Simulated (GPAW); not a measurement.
# SnS2 (Berndtite-2T) (P-3m1) in GPAW: convergence with basis set

Aim: find how far basis set must go before the results for SnS2 (Berndtite-2T) settle, at LDA. This setting moves, with any that are tied to it; all else stays.

Everything below comes from runs of GPAW 26.7.0. Logs are shortened: lines on timing, memory, paths and dates and some standing lists are left out, and cuts for length are marked. The log counts tension as positive stress, the text compression.

**1. Starting point**

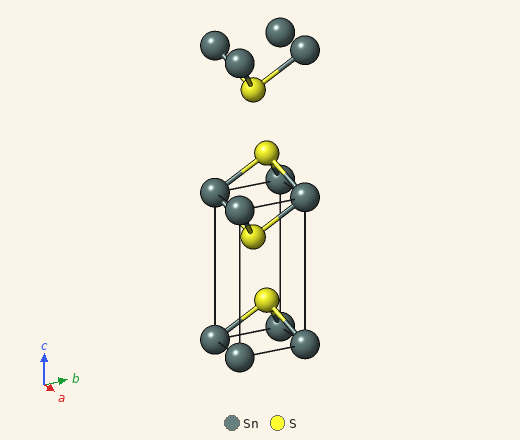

The structure, seen slightly off an axis (tin teal, sulfur yellow).

**2. With basis set lcao:sz(dzp)**

run.py reads:

```python
from ase.dft.bandgap import bandgap
from ase.io import read, write
from gpaw import GPAW

atoms = read('SnS2.xyz')

calc = GPAW(mode='lcao',
            h=0.16,
            basis='sz(dzp)',
            xc='LDA',
            kpts={'size': (6, 6, 4), 'gamma': True},
            occupations={'name': 'fermi-dirac', 'width': 0.05},
            convergence={'density': 1e-05, 'energy': 1e-05},
            maxiter=100,
            txt='gpaw.txt')
atoms.calc = calc
energy = atoms.get_potential_energy()
forces = atoms.get_forces()
calc.write('gs.gpw')
write('result.traj', atoms)
print(f'Energy: {energy:.6f} eV')
print('Forces (eV/A):')
print(forces.round(4))
print('Fermi level:', round(calc.get_fermi_level(), 4), 'eV')
print(f'Gap: {bandgap(calc)[0]:.4f} eV, direct: {bandgap(calc, direct=True)[0]:.4f} eV')
```

SnS2.xyz reads:

```xyz
3
Lattice="3.6390000000 0.0000000000 0.0000000000 -1.8195000000 3.1514664444 0.0000000000 0.0000000000 0.0000000000 5.8680000000" Properties=species:S:1:pos:R:3 pbc="T T T"
Sn     0.0000000000      0.0000000000      0.0000000000
S      1.8195000002      1.0504888147      4.4010000000
S     -0.0000000002      2.1009776297      1.4670000000
```

Potentials or basis: the program's PAW data sets (release 1.2.1) made for this functional, lcao:sz(dzp).

Started as:

```sh
> OMP_NUM_THREADS=1 python run.py
```

It took 16 s on 1 thread of Arm Neoverse V1, shared host; peak memory 0.2 GiB.

What came out:

```
Free energy            : -11.6888 eV
Largest force          : 1.432 eV/Å
Band gap on the k mesh : 0.99 eV, direct
```

**3. With basis set lcao:szp(dzp)**

Edit run.py of step 2 so:

```diff
@@ -8,3 +8,3 @@
             h=0.16,
-            basis='sz(dzp)',
+            basis='szp(dzp)',
             xc='LDA',
```

SnS2.xyz is that of step 2.

Potentials or basis: the program's PAW data sets (release 1.2.1) made for this functional, lcao:szp(dzp).

Started as:

```sh
> OMP_NUM_THREADS=1 python run.py
```

Wall time 57 s (1 thread of Arm Neoverse V1, shared host); peak memory 0.21 GiB.

Results:

```yaml
Free_energy: -13.7070 eV
Largest_force: 0.593 eV/Å
Band_gap_on_the_k_mesh: 1.29 eV, indirect (least direct gap 1.58 eV)
```

**4. With basis set lcao:dz(dzp)**

Edit run.py of step 3 so:

```diff
@@ -8,3 +8,3 @@
             h=0.16,
-            basis='szp(dzp)',
+            basis='dz(dzp)',
             xc='LDA',
```

SnS2.xyz is that of step 3.

Potentials or basis: the program's PAW data sets (release 1.2.1) made for this functional, lcao:dz(dzp).

Started as:

```sh
> OMP_NUM_THREADS=1 python run.py
```

It took 23 s on 1 thread of Arm Neoverse V1, shared host; peak memory 0.2 GiB.

What came out:

| Item | Value |
| --- | --- |
| Free energy | -13.0805 eV |
| Largest force | 0.695 eV/Å |
| Band gap on the k mesh | 1.26 eV, direct |

**5. With basis set lcao:dzp**

Edit run.py of step 4 so:

```diff
@@ -8,3 +8,3 @@
             h=0.16,
-            basis='dz(dzp)',
+            basis='dzp',
             xc='LDA',
```

SnS2.xyz is that of step 4.

Potentials or basis: the program's PAW data sets (release 1.2.1) made for this functional, lcao:dzp.

Started as:

```sh
> OMP_NUM_THREADS=1 python run.py
```

Run time: 68 s. Hardware: 1 thread of Arm Neoverse V1, shared host; peak memory 0.22 GiB.

The run converged. Its results:

```
Free energy            : -14.4226 eV
Largest force          : 0.274 eV/Å
Band gap on the k mesh : 1.25 eV, indirect (least direct gap 1.65 eV)
```

**6. With basis set fd**

Edit run.py of step 5 so:

```diff
@@ -6,5 +6,4 @@
 
-calc = GPAW(mode='lcao',
+calc = GPAW(mode='fd',
             h=0.16,
-            basis='dzp',
             xc='LDA',
@@ -12,2 +11,3 @@
             occupations={'name': 'fermi-dirac', 'width': 0.05},
+            nbands=24,
             convergence={'density': 1e-05, 'energy': 1e-05},
```

SnS2.xyz is that of step 5.

Potentials or basis: the program's PAW data sets (release 1.2.1) made for this functional, fd.

Started as:

```sh
> OMP_NUM_THREADS=1 python run.py
```

It took 79 s on 1 thread of Arm Neoverse V1, shared host; peak memory 0.38 GiB.

It converged, with:

- Free energy: -15.2851 eV
- Largest force: 0.040 eV/Å
- Band gap on the k mesh: 1.29 eV, indirect (least direct gap 1.73 eV)

**7. With basis set pw**

Edit run.py of step 6 so:

```diff
@@ -2,3 +2,4 @@
 from ase.io import read, write
-from gpaw import GPAW
+from ase.units import GPa
+from gpaw import GPAW, PW
 
@@ -6,4 +7,3 @@
 
-calc = GPAW(mode='fd',
-            h=0.16,
+calc = GPAW(mode=PW(600),
             xc='LDA',
@@ -18,2 +18,3 @@
 forces = atoms.get_forces()
+stress = atoms.get_stress()
 calc.write('gs.gpw')
@@ -23,2 +24,3 @@
 print(forces.round(4))
+print('Stress (GPa):', (stress / GPa).round(3))
 print('Fermi level:', round(calc.get_fermi_level(), 4), 'eV')
```

SnS2.xyz is that of step 6.

Potentials or basis: the program's PAW data sets (release 1.2.1) made for this functional, pw.

Started as:

```sh
> OMP_NUM_THREADS=1 python run.py
```

gpaw.txt:

```text
__  _  _
 | _ |_)|_||  |
 |__||  | ||/\| - 26.7.0

Input parameters:
  mode=PW(ecut=600.0),
  convergence={'density': 1e-05, 'energy': 1e-05},
  kpts=MonkhorstPack(size=(6, 6, 4), gamma=True),
  maxiter=100,
  nbands=24,
  occupations=Occupations(name='fermi-dirac', width=0.05),
  xc=XC(name='LDA')

Diagonalizing LCAO Hamiltonian
Converting LCAO to pw mode

            S

         S

       Sn

Atoms  # Å, Bohr magnetons
|   | symbol |         x |        y |        z |    initial magnetic moments |
|---|--------|-----------|----------|----------|-----------------------------|
| 0 |     Sn |  0.000000 | 0.000000 | 0.000000 | ( 0.0000,  0.0000,  0.0000) |
| 1 |      S |  1.819500 | 1.050489 | 4.401000 | ( 0.0000,  0.0000,  0.0000) |
| 2 |      S | -0.000000 | 2.100978 | 1.467000 | ( 0.0000,  0.0000,  0.0000) |

Unit cell  # Å
| periodic |         x |        y |        z |  lengths |     angles |
|----------|-----------|----------|----------|----------|------------|
|      yes |  3.639000 | 0.000000 | 0.000000 | 3.639000 |  90.000000 |
|      yes | -1.819500 | 3.151466 | 0.000000 | 3.639000 |  90.000000 |
|      yes |  0.000000 | 0.000000 | 5.868000 | 5.868000 | 120.000000 |

Number of symmetries: 12
Symmetry operations  # r_c * U_cc + t_c -> r_c
|    | kind |            matrix            |
|----|------|------------------------------|
|  0 |  σ   |  1, 1, 0,  0,-1, 0,  0, 0, 1 |
|  1 |  S6  |  1, 1, 0, -1, 0, 0,  0, 0,-1 |
|  2 |  E   |  1, 0, 0,  0, 1, 0,  0, 0, 1 |
|  3 |  C2  |  1, 0, 0, -1,-1, 0,  0, 0,-1 |
|  4 |  C2  |  0, 1, 0,  1, 0, 0,  0, 0,-1 |
|  5 |  C3  |  0, 1, 0, -1,-1, 0,  0, 0, 1 |
|  6 |  S6  |  0,-1, 0,  1, 1, 0,  0, 0,-1 |
|  7 |  σ   |  0,-1, 0, -1, 0, 0,  0, 0, 1 |
|  8 |  σ   | -1, 0, 0,  1, 1, 0,  0, 0, 1 |
|  9 |  i   | -1, 0, 0,  0,-1, 0,  0, 0,-1 |
| 10 |  C3  | -1,-1, 0,  1, 0, 0,  0, 0, 1 |
| 11 |  C2  | -1,-1, 0,  0, 1, 0,  0, 0,-1 |

BZ-sampling:
  Number of BZ points: 144
  Number of IBZ points: 24

  Monkhorst-Pack size: [6, 6, 4]
  Monkhorst-Pack shift: [0.08333333333333333, 0.08333333333333333, 0.125]

K-points  # in reciprocal-cell coordinates
|     |                                coordinates |     weight |
|-----|--------------------------------------------|------------|
|   0 | (  0.00000000,   0.00000000,   0.00000000) | 0.00694444 |
|   1 | (  0.00000000,   0.00000000,   0.25000000) | 0.01388889 |
|   2 | (  0.00000000,   0.00000000,   0.50000000) | 0.00694444 |
|   3 | (  0.16666667,   0.00000000,  -0.25000000) | 0.04166667 |
|   4 | (  0.16666667,   0.00000000,   0.00000000) | 0.04166667 |
|   5 | (  0.16666667,   0.00000000,   0.25000000) | 0.04166667 |
|   6 | (  0.16666667,   0.00000000,   0.50000000) | 0.04166667 |
|   7 | (  0.33333333,  -0.16666667,   0.00000000) | 0.04166667 |
|   8 | (  0.33333333,  -0.16666667,   0.25000000) | 0.08333333 |
|   9 | (  0.33333333,  -0.16666667,   0.50000000) | 0.04166667 |
| ... |                                            |            |
|  23 | (  0.50000000,   0.50000000,   0.50000000) | 0.02083333 |

Plane wave coefficients: 2297
Cutoff: 600.0 eV

Spin-components: 1 (collinear spins)
Bands:           24
Projectors:      16
Spin-degeneracy: 2
Datatype:        complex128

Parallelization:
  kpt:    1
  domain: 1
  band:   1

Density:
  Valence electrons: 26.0
  Components: 1
  Grid points: [21 21 35]
  Charge: 0.0  # |e|

Potential:
  Grid points: [21 21 35]

species:
  Sn:
    name:    Tin
    Z:       50.0
    valence: 14
    core:    36
    charge:  0.0  # [|e|]
    compensation charges:
      type: gauss
      rc: 0.38  # [Å]
      lmax: 2
    cutoffs:
      filter: 2.23  # [Å]
      core: 2.35  # [Å]
    projectors
    | kind |    occ | energy [eV] | rcut [Å] |
    |------|--------|-------------|----------|
    |   5s |  2.000 |     -10.799 |    1.201 |
    |   5p |  2.000 |      -3.869 |    1.270 |
    |   4d | 10.000 |     -25.910 |    1.185 |
    |    s |        |      16.413 |    1.201 |
    |    p |        |      23.342 |    1.270 |
    |    d |        |       1.302 |    1.185 |

    Using partial waves for Sn as LCAO basis

  S:
    name:    Sulfur
    Z:       16.0
    valence: 6
    core:    10
    charge:  0.0  # [|e|]
    compensation charges:
      type: gauss
      rc: 0.24  # [Å]
      lmax: 2
    cutoffs:
      filter: 1.77  # [Å]
      core: 1.66  # [Å]
    projectors
    | kind |    occ | energy [eV] | rcut [Å] |
    |------|--------|-------------|----------|
    |   3s |  2.000 |     -17.278 |    0.974 |
    |   3p |  4.000 |      -7.106 |    0.979 |
    |    s |        |       9.933 |    0.974 |
    |    p |        |      20.105 |    0.979 |
    |    d |        |       0.000 |    0.900 |

    Using partial waves for S as LCAO basis

Reference energy: -189514.754698  # eV

eigensolver:
  PPCG
  Converge bands: occupied
  niter=2

density mixing:
  MSR1-Mixer
  Pratt-step length: 0.05
  Maximum mixing coefficient: 0.75
  Old densities: 10
  SVD Regularization: 0.005
  Good broyden scale: 1.0
  Trust region scale: 1.0
  Backstep threshold: 4.0
  History deletion threshold: 6.0
  Fourier metric: weight=20.0, sigma=0.015

occupation numbers:
  Fermi-Dirac:
    width: 0.0500  # eV

poisson solver:
  ecut: 4800.0  # eV

xc functional:
  name: None

convergence criteria:
- Maximum integral of absolute [dens]ity change: 1e-05 electrons / valence electron
- Maximum [total energy] change in last 3 cyles: 1e-05 eV / valence electron
- Maximum integral of absolute [eigenst]ate change: 4e-08 eV^2 / valence electron
maximum number of iterations: 100

SCF iterations
|iter     | |      energy | eigst |  dens |
|---------|-|-------------|-------|-------|
|iter:   1| |  -15.752085 | +0.14 |       |
|iter:   2| |  -15.666412 | -1.79 | -1.17 |
|iter:   3| |  -15.341923 | -1.67 | -1.21 |
|iter:   4| |  -15.304535 | -2.51 | -1.66 |
|iter:   5| |  -15.302579 | -4.07 | -2.06 |
|iter:   6| |  -15.301913 | -4.16 | -2.38 |
|iter:   7| |  -15.301913 | -5.88 | -3.41 |
|iter:   8| |  -15.301914c| -7.05 | -3.95 |
|iter:   9| |  -15.301914c| -7.60c| -4.66 |
|iter:  10| |  -15.301914c| -8.20c| -5.55c|

Converged in 10 steps
Energy contributions relative to reference atoms: (reference = -189514.754698)

Energy contributions:
  Kinetic:          19.130353
  Coulomb:         -17.491068
  Zero:              0.075731
  External:          0.000000
  Xc:              -17.016930
  Entropy:          -0.000000
  Spinorbit:         0.000000
  ----------------------------
  Free energy:     -15.301914
  Extrapolated:    -15.301914

dipole moment: (-6.096222, -10.558966, -19.660693)  # |e|*Ang

Fermi level: 5.202
Eigenvalues  # (at kpt = [0.000, 0.000, 0.000])
| band index |      eig [eV] | occ [0-2] |
|------------|---------------|-----------|
|          0 |       -16.315 |     2.000 |
|        ... |               |           |
|          5 |        -9.341 |     2.000 |
|          6 |        -7.199 |     2.000 |
|          7 |        -1.201 |     2.000 |
|          8 |         3.886 |     2.000 |
|          9 |         3.886 |     2.000 |
|         10 |         4.195 |     2.000 |
[... 8 lines left out ...]
|         19 |        13.973 |     0.000 |
|         20 |        14.880 |     0.000 |
|        ... |               |           |
|         23 |        15.935 |     0.000 |

Gap: 1.290 eV
Transition (v -> c):
  (s=0, k=0, n=12, [0.00, 0.00, 0.00]) -> (s=0, k=22, n=13, [0.50, 0.50, 0.25])
Direct/indirect transitions are different
Direct gap: 1.728 eV
Transition at: (s=0, k=0, n=12, [0.00, 0.00, 0.00])

Forces  # eV/Ang
|        x |       y |        z |
|----------|---------|----------|
|  0.00000 | 0.00000 |  0.00000 |  # Sn   0
| -0.00000 | 0.00000 |  0.04088 |  # S    1
|  0.00000 | 0.00000 | -0.04088 |  # S    2

Stress tensor  # eV/Ang^3
|        x |         y |         z |
|----------|-----------|-----------|
| 0.006020 |  0.000000 |  0.000000 |
| 0.000000 |  0.006020 | -0.000000 |
| 0.000000 | -0.000000 |  0.006771 |

# Writing to gs.gpw (mode='')
```

Run time: 26 s. Hardware: 1 thread of Arm Neoverse V1, shared host; peak memory 0.17 GiB.

Results:

* Free energy: -15.3019 eV
* Pressure: -1.0 GPa
* Largest force: 0.041 eV/Å
* Band gap on the k mesh: 1.29 eV, indirect (least direct gap 1.73 eV)

**8. Result**

```
    basis set  energy less the tightest run, at zero smearing (meV/atom)  largest force (eV/Å)  gap on the mesh (eV)  SCF cycles  CPU time (s)  peak memory (GiB)
 lcao:sz(dzp)                                                    1204.38                 1.432                 0.989           9            16                0.2
lcao:szp(dzp)                                                     531.63                 0.593                 1.285           9            57               0.21
 lcao:dz(dzp)                                                     740.48                 0.695                 1.261           9            23                0.2
     lcao:dzp                                                     293.09                 0.274                 1.252           9            68               0.22
           fd                                                       5.61                 0.040                 1.290          12            79               0.38
           pw                                                       0.00                 0.041                 1.290          10            26               0.17
```

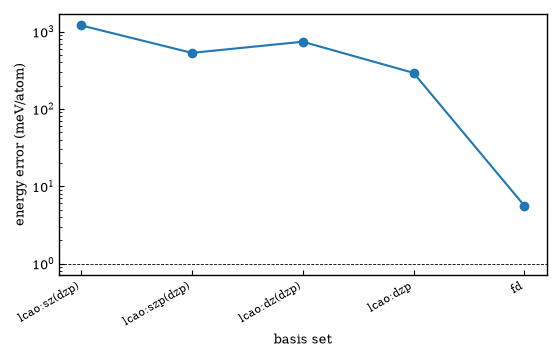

Size of the energy error against the tightest run, which is left out; errors under 0.01 meV/atom are drawn at 0.01, and the dashed line marks 1 meV/atom.

Against the tightest run, the largest force stays within 0.005 eV/Å from fd on; the gap on the mesh stays within 0.01 eV from fd on. Not settled before the last step: the energy (to 1 meV/atom). The tightest run that finished is the yardstick and may itself not be fully converged.

Caveats: spin-orbit coupling is left out, which moves the levels of the heavy elements.
